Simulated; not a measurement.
**Ta$_{5}$Si$_{3}$: single-point calculation**

Ta$_{5}$Si$_{3}$ (16 atoms in the cell), computed with DFT PBE, scalar-relativistic, plane waves, PAW, no spin polarisation.

The structure derives from an entry of the Crystallography Open Database. Figures and captions count atoms from 1; the log counts them from 0 in places.

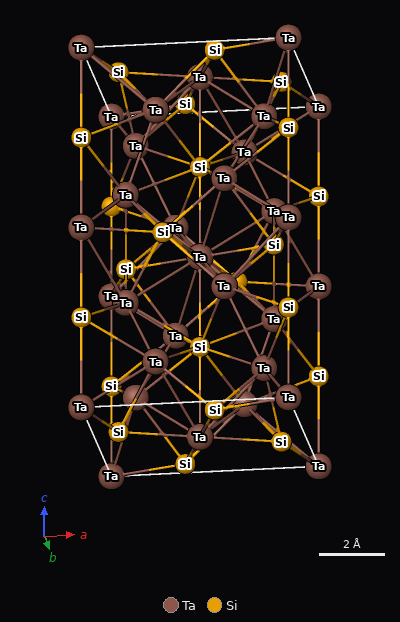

Fig. 1: The structure (ball-and-stick view of the cell 2 times as large as that of the calculation, set on its symmetry axes, seen at an oblique angle).

**Results in brief**

```tsv
quantity	value
outcome	converged
space group (tolerance 0.01 Å)	I4/mcm (140)
electrons treated	154
free energy	−103147.2210 eV
Fermi energy	17.676 eV
gap on the k-point mesh	none (metallic)
pressure	3.76 GPa
largest force (length of the vector)	1.052 eV/Å
hardware	4 threads of Intel Xeon @ 2.50GHz (Skylake/Cascade Lake), 12 GiB of memory available, shared host
wall time	7.1 s (CPU time 26 s)
peak memory	1.1 GiB
```

**Notes**

Spin–orbit coupling is left out, which matters for Ta.

**Input**
```yaml
crystal:
  lattice:
    - [-3.2585, 3.2585, 5.9365]
    - [3.2585, -3.2585, 5.9365]
    - [3.2585, 3.2585, -5.9365]
  atoms:
    - { symbol: Ta, position: [0.816, 0.316, 0.832] }
    - { symbol: Ta, position: [0.316, 0.484, 0.5] }
    - { symbol: Ta, position: [0.484, 0.984, 0.168] }
    - { symbol: Ta, position: [0.984, 0.816, 0.5] }
    - { symbol: Ta, position: [0.684, 0.516, 0.5] }
    - { symbol: Ta, position: [0.184, 0.684, 0.168] }
    - { symbol: Ta, position: [0.016, 0.184, 0.5] }
    - { symbol: Ta, position: [0.516, 0.016, 0.832] }
    - { symbol: Ta, position: [0.0, 0.0, 0.0] }
    - { symbol: Ta, position: [0.5, 0.5, 0.0] }
    - { symbol: Si, position: [0.25, 0.25, 0.0] }
    - { symbol: Si, position: [0.75, 0.75, 0.0] }
    - { symbol: Si, position: [0.875, 0.375, 0.25] }
    - { symbol: Si, position: [0.375, 0.125, 0.5] }
    - { symbol: Si, position: [0.125, 0.625, 0.75] }
    - { symbol: Si, position: [0.625, 0.875, 0.5] }
basis:
  ecutwfc: 420
kpoints:
  mp_grid: { grid: [4, 4, 4] }
hamiltonian:
  xc: pbe
scf:
  occupations: { method: gaussian, width: 0.1 }
output:
  forces: true
  stress: true
  eigenvalues: true
```

Run as:
```bash
dft run input.yaml --threads 4 --pin off --max-ram 10240MiB --backend cpu --events-out ev --progress --plain --runs-dir out
```

**Log**
```
Engine: dft, x86_64-unknown-linux-gnu
Pseudopotentials: kind: paw
Pseudopotential: Ta, paw, valence charge 13, recommended cutoff 420 eV (normal), Ta.paw
Pseudopotential: Si, paw, valence charge 4, recommended cutoff 420 eV (normal), Si.paw
Functional definition: PBE
  parameter kappa = 0.804
  parameter beta = 0.06672455060314922
  exchange = pbe_x(kappa = kappa, mu = beta*pi^2/3)
  correlation = pbe_c(beta = beta)
Crystal: 16 atoms, lattice volume = 252.131 Å³
Basis set: ecut = 420 eV, 4955 PW (Γ), exchange–correlation on 108×108×108 points (8 copies of the dense FFT grid, shifted against one another)
Bands: 93, of which v1, the nominal top of the filled ones, is band 77 counted from 1 (76 counted from 0)
Symmetry: 16 space group operations
Space group: I4/mcm (ITA 140), of the structure as read, at distance tolerance 6.3e-5 Å
k-points: 13 of 64
Non-local potential: Ta, projectors of the file, l = 0: 3, l = 1: 2, l = 2: 2, l = 3: 1
Non-local potential: Si, projectors of the file, l = 0: 2, l = 1: 2, l = 2: 2
PAW form: soft (Blöchl's): semilocal exchange-correlation on the pseudo side does not see the compensation charge
PAW one-centre angular grid: Ta, 590 points (default); XC on 64 Gauss nodes
PAW one-centre angular grid: Si, 110 points (default); XC on 64 Gauss nodes
Initial density: superposition of atomic densities (neutral atoms: chi_scale 0, normalization atom), corrected by the library's trained network
Initial wavefunctions: pseudopotential atomic-orbital guess
Functional: x = pbe(κ = 0.804, μ = 0.2195149727645171), c = pbe(β = 0.06672455060314922)
SCF iter   1: F=—  HF=-103147.232662 eV  |F-HF|=—  |Δ(HF+E_count)|=         —  Δρ=3.59e-3  dr2=6.28e-2  ethr=1.77e-3  ⟨swp⟩=5.9  Hψ=4975  notcnv=0
preconditioner: auto → Kerker (q_TF=auto, 2.513 Å⁻¹)  [metal: Δε(μ)=0.016 eV  Ē_g=5.757 eV  σ=0.100 eV  W_gap=0.09  n_scr=60 (ndim 8)  ℏωp=20.1 eV  f_vac=0.000  D(μ)=3.55/eV (n_scr^D=14)]
SCF iter   2: F=—  HF=-103147.223720 eV  |F-HF|=—  |Δ(HF+E_count)|=   8.94e-3  Δρ=1.89e-3  dr2=1.49e-2  ethr=4.08e-5  ⟨swp⟩=1.9  Hψ=1511  notcnv=0
SCF iter   3: F=—  HF=-103147.221479 eV  |F-HF|=—  |Δ(HF+E_count)|=   2.24e-3  Δρ=5.29e-4  dr2=1.52e-3  ethr=9.70e-6  ⟨swp⟩=2.0  Hψ=1523  notcnv=0
SCF iter   4: F=—  HF=-103147.221227 eV  |F-HF|=—  |Δ(HF+E_count)|=   2.52e-4  Δρ=1.04e-4  dr2=2.50e-5  ethr=9.87e-7  ⟨swp⟩=2.0  Hψ=1547  notcnv=0
SCF iter   5: F=—  HF=-103147.220972 eV  |F-HF|=—  |Δ(HF+E_count)|=   2.55e-4  Δρ=1.79e-5  dr2=1.73e-6  ethr=1.62e-8  ⟨swp⟩=2.0  Hψ=1596  notcnv=0
SCF iter   6: F=-103147.220972 eV  HF=-103147.220972 eV  |F-HF|=3.95e-8  |Δ(HF+E_count)|=   2.57e-7  Δρ=4.86e-6  dr2=7.26e-8  ethr=6.49e-11  ⟨swp⟩=9.0  Hψ=5857  notcnv=0
SCF 1 converged in 6 iterations: F = -103147.220972 eV  dr2 = 7.26e-8
  greatest PAW one-centre occupation: 0.999 electrons in one spin orbital (limit 2), on the Ta atom at site 9 (counted from 0), in its partial waves of l = 0
SCF converged after 6 iterations
Free energy (F): -103147.220972 eV
Harris-Foulkes:  -103147.220972 eV  (|F-HF|=3.95e-8)
Internal energy: -103147.203771 eV  (E = F + TS)
E sigma→0 (E₀):  -103147.212371 eV
Entropy (-TS):   -0.017201 eV (-1.075 meV/atom)
Fermi energy:    17.676129 eV
--- Per-component energies (eV) ---
  E_band       = -1026.134544
  E_kinetic    = 3933.541566
  E_local      = -6355.338471  (includes V_loc(G=0)·N_el)
  E_nonlocal   = 299.496544
  E_hartree    = 2295.288160
  E_xc         = -2533.326596
  E_vxc        = -2344.440436  (∫ρ·V_xc dr)
  E_paw        = -87046.172937  (= ΣΔE_a)
  E_vpaw       = -1149.963788  (= ΣTr[D̂ρ^β])
  E_aug_tail   = 0.001590  (compensation charges beyond the density's cutoff)
  E_ewald      = -13740.693627
  E_smearing   = -0.017201  (= −TS)
  E_closure    = 0.000000  (closes the sum)
  Σ components = -103147.220972   (vs F -103147.220972, Δ=0.00e0)
--- Forces (eV/Å), atoms counted from 1 ---
  atom   1  Ta     0.01738784     0.01738784     0.00581571
  atom   2  Ta    -0.01738784     0.01738784     0.00581571
  atom   3  Ta    -0.01738784    -0.01738784     0.00581571
  atom   4  Ta     0.01738784    -0.01738784     0.00581571
  atom   5  Ta     0.01738784    -0.01738784    -0.00581571
  atom   6  Ta    -0.01738784    -0.01738784    -0.00581571
  atom   7  Ta    -0.01738784     0.01738784    -0.00581571
  atom   8  Ta     0.01738784     0.01738784    -0.00581571
  atom   9  Ta     0.00000000     0.00000000     0.00000000
  atom  10  Ta     0.00000000     0.00000000    -0.00000000
  atom  11  Si     0.00000000     0.00000000    -0.00000000
  atom  12  Si     0.00000000    -0.00000000     0.00000000
  atom  13  Si    -0.74414009    -0.74414009    -0.00000000
  atom  14  Si     0.74414009    -0.74414009     0.00000000
  atom  15  Si     0.74414009     0.74414009     0.00000000
  atom  16  Si    -0.74414009     0.74414009    -0.00000000
  max |Σ_I F_I| component: 2.22e-16 eV/Å
--- Stress (GPa, compression-positive) ---
        3.803814       0.000000      -0.000000
        0.000000       3.803814      -0.000000
       -0.000000      -0.000000       3.681664
  P = ⅓ Tr σ = 3.7631 GPa (37.631 kbar)
--- Band table (eV; the first three rows and the last of 13) ---
  k-point 0: bands = ["-50.4068", "-50.3853", "-50.3829", "-50.3829", "-50.3668", "-50.3647", "-50.3565", "-50.3565", "-50.0840", "-50.0818", "-17.2500", "-17.2239", "-17.1884", "-17.1616", "-17.1616", "-17.1146", "-17.1103", "-17.1103", "-16.9971", "-16.9718", "-16.9718", "-16.9517", "-16.9378", "-16.9161", "-16.9161", "-16.8928", "-16.8714", "-16.8696", "-16.7743", "-16.7743", "-16.7711", "-16.7528", "-16.6944", "-16.6944", "-16.6047", "-16.6047", "-16.5459", "-16.5459", "-16.5289", "-16.5245", "5.4266", "7.0135", "8.5496", "9.1741", "9.7178", "9.7178", "11.0758", "11.6026", "11.6168", "11.8392", "11.8392", "12.2864", "13.1173", "13.1173", "13.5545", "13.9451", "13.9451", "13.9552", "14.2553", "14.2553", "14.3333", "14.3839", "14.5267", "14.5375", "15.1175", "15.1175", "15.4773", "15.5901", "15.9826", "15.9826", "16.1243", "16.2368", "16.2752", "16.4757", "16.5604", "17.0158", "17.0158", "18.0065", "18.0065", "18.1663", "18.7651", "18.7651", "18.9101", "18.9347", "19.1235", "19.1629", "19.1629", "19.2318", "19.2318", "19.4110", "19.5644", "19.8862", "20.4628"]
  k-point 1: bands = ["-50.4021", "-50.3898", "-50.3853", "-50.3829", "-50.3652", "-50.3607", "-50.3594", "-50.3571", "-50.0833", "-50.0823", "-17.2443", "-17.2153", "-17.1693", "-17.1495", "-17.1312", "-17.1154", "-17.1037", "-17.0802", "-17.0527", "-17.0334", "-17.0084", "-16.9609", "-16.9311", "-16.9093", "-16.8994", "-16.8891", "-16.8745", "-16.8394", "-16.8081", "-16.7888", "-16.7407", "-16.7336", "-16.6938", "-16.6919", "-16.5991", "-16.5975", "-16.5634", "-16.5525", "-16.5314", "-16.5278", "5.9059", "6.9572", "8.5175", "8.8654", "9.0233", "9.3644", "11.1783", "11.4014", "11.5200", "11.8427", "12.2079", "12.6279", "13.2300", "13.4195", "13.6007", "13.6799", "13.9329", "14.0388", "14.3035", "14.3834", "14.4375", "14.6929", "14.7407", "14.7986", "15.0573", "15.3334", "15.4196", "15.5699", "15.5800", "15.6099", "15.8784", "15.8843", "15.9773", "16.0842", "16.5447", "17.2030", "17.6464", "17.8001", "18.0712", "18.4468", "18.4687", "18.6811", "19.0203", "19.2576", "19.3293", "19.4194", "19.4237", "19.6016", "19.7281", "20.0631", "20.1117", "20.1716", "20.3250"]
  k-point 2: bands = ["-50.3959", "-50.3945", "-50.3855", "-50.3830", "-50.3662", "-50.3648", "-50.3577", "-50.3551", "-50.0828", "-50.0827", "-17.2493", "-17.1859", "-17.1527", "-17.1399", "-17.1192", "-17.1039", "-17.0863", "-17.0575", "-17.0476", "-17.0411", "-17.0020", "-16.9993", "-16.9859", "-16.9800", "-16.8993", "-16.8852", "-16.8687", "-16.8116", "-16.8026", "-16.7926", "-16.7850", "-16.7090", "-16.6812", "-16.6607", "-16.6012", "-16.6000", "-16.5774", "-16.5499", "-16.5372", "-16.5261", "6.7257", "6.9193", "7.9528", "8.5833", "8.6368", "8.9868", "10.7754", "11.5946", "11.9440", "12.0313", "12.2779", "13.0861", "13.2051", "13.4197", "13.6301", "13.7941", "13.8123", "13.9262", "13.9921", "14.1503", "14.5225", "14.9202", "14.9883", "15.0845", "15.1248", "15.3012", "15.3757", "15.4865", "15.6022", "15.6400", "15.6524", "15.8227", "15.9510", "16.3260", "16.4124", "16.8307", "17.2978", "17.6937", "18.3399", "18.5225", "18.6269", "18.9206", "19.2312", "19.2901", "19.4260", "19.5360", "19.6758", "19.7164", "19.7236", "19.8377", "19.9200", "20.1073", "20.5258"]
  k-point 12: bands = ["-50.4032", "-50.3843", "-50.3843", "-50.3840", "-50.3687", "-50.3682", "-50.3551", "-50.3551", "-50.0840", "-50.0815", "-17.2192", "-17.2028", "-17.2028", "-17.1845", "-17.1305", "-17.0894", "-17.0772", "-17.0694", "-17.0694", "-17.0379", "-17.0379", "-17.0303", "-16.8918", "-16.8872", "-16.8770", "-16.8659", "-16.8659", "-16.8313", "-16.8080", "-16.7856", "-16.7856", "-16.7650", "-16.6503", "-16.6503", "-16.6055", "-16.6055", "-16.5886", "-16.5591", "-16.5591", "-16.5020", "6.0008", "7.1210", "7.7092", "8.9553", "9.5461", "9.5461", "11.4971", "11.5542", "11.7341", "12.0664", "12.0664", "12.3119", "12.7220", "12.7220", "12.8647", "13.2062", "13.7048", "14.1443", "14.1443", "14.5088", "14.5294", "14.5294", "14.8827", "15.2527", "15.2527", "15.4597", "15.7413", "15.8362", "15.9105", "16.1347", "16.5931", "16.5931", "16.8248", "16.8248", "16.8637", "17.0669", "17.3308", "17.3904", "17.3904", "17.6346", "17.8140", "17.8140", "18.2124", "18.5161", "18.5532", "18.6609", "18.6957", "18.6957", "19.4427", "19.4948", "20.3167", "20.7917", "20.8847"]
```

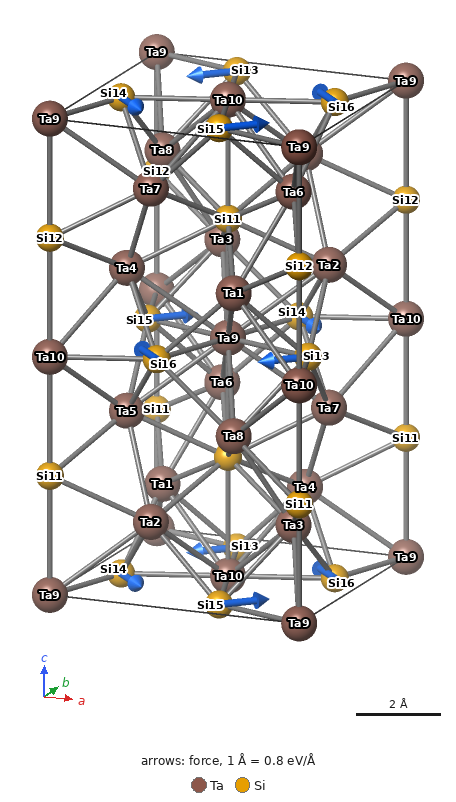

Fig. 2: Forces on the atoms as blue arrows (ball-and-stick view of the cell 2 times as large as that of the calculation, set on its symmetry axes, seen slightly off an axis; atoms are numbered from 1 in the order of the input); the smallest are left out. The largest act on Si13, Si14, Si15, Si16 (1.05 eV/Å). The geometry is not a stationary point of this energy.

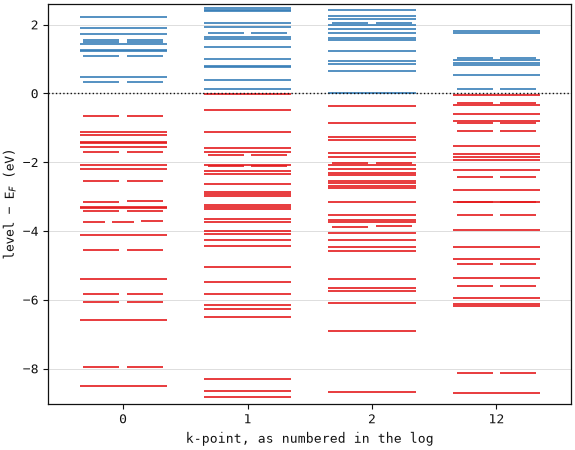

Fig. 3: Kohn–Sham levels near the Fermi level (dotted) at the few k-points that the log prints; levels within 0.02 eV of each other stand side by side. The system is metallic on the full mesh.
